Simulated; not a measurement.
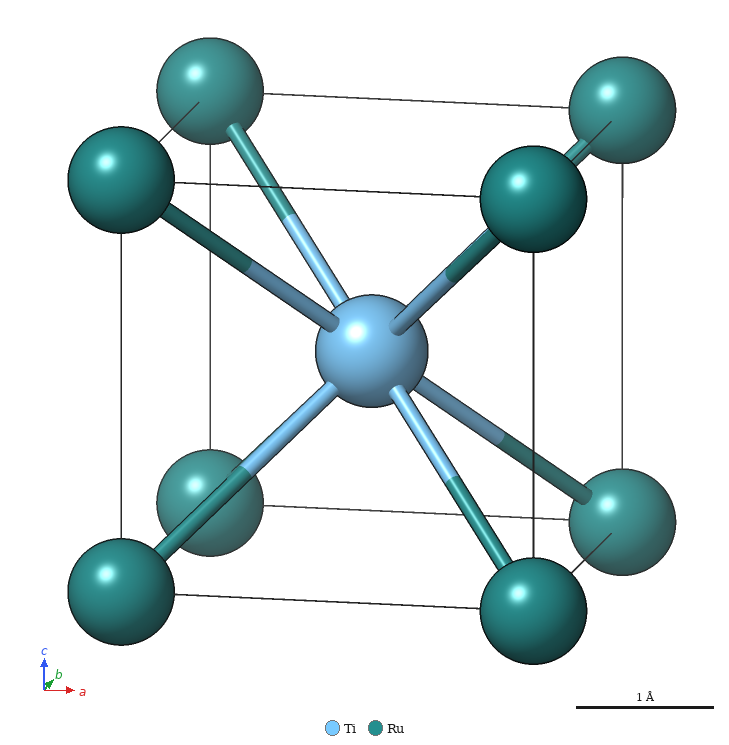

The image is a ball-and-stick drawing of a crystal, viewed slightly off an axis. The frame is the conventional unit cell; atoms at its boundary are shown with their periodic copies. Cell: a = 3.08 Å, b = 3.08 Å, c = 3.08 Å, α = 90.00°, β = 90.00°, γ = 90.00°.

The starting point was a structure as deposited in the Crystallography Open Database. Earlier steps of the study may have refined or changed the cell and positions. It went into a calculation with the program.

### Give a description of the structure.

Its composition is TiRu. Space group Pm-3m (No. 221), lattice primitive cubic. In terms of structure types, this is caesium chloride (CsCl, B2) type. The cell comprises 1 formula unit: 1 Ti, 1 Ru. Each Ti atom is coordinated by eight Ru in a cubic arrangement at about 2.7 Å. Ru is surrounded by eight Ti in a cubic arrangement at about 2.7 Å. Some metal-metal contacts may not be counted. The bonds build a three-dimensional framework.

Theory: DFT PBE, scalar-relativistic, plane waves, PAW. Numerical settings: plane waves to 420 eV, k-point mesh 14×14×14, Gaussian smearing of 0.1 eV, no spin polarisation.

### What does the calculation say: metal or gapped?

No gap: in this calculation bands cross the Fermi level.

### How charged are the atoms, by the Bader scheme?

Ti +1.33 e; Ru -1.33 e.

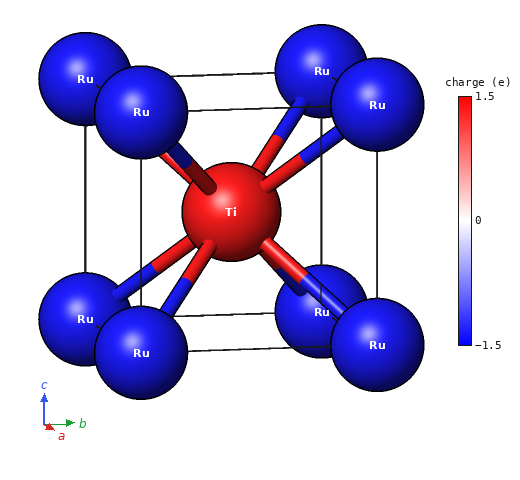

The atoms coloured by those charges. The run's cell of 2 atoms is drawn.

### Is this an equilibrium geometry for the method given?

Yes. All forces vanish to within 0.01 eV/Å. The pressure is 0.0 GPa, close to zero.

The PBE single point behind this (2 atoms in its input) needed 17 s of wall time on one thread (processor not recorded). The program was a development build.
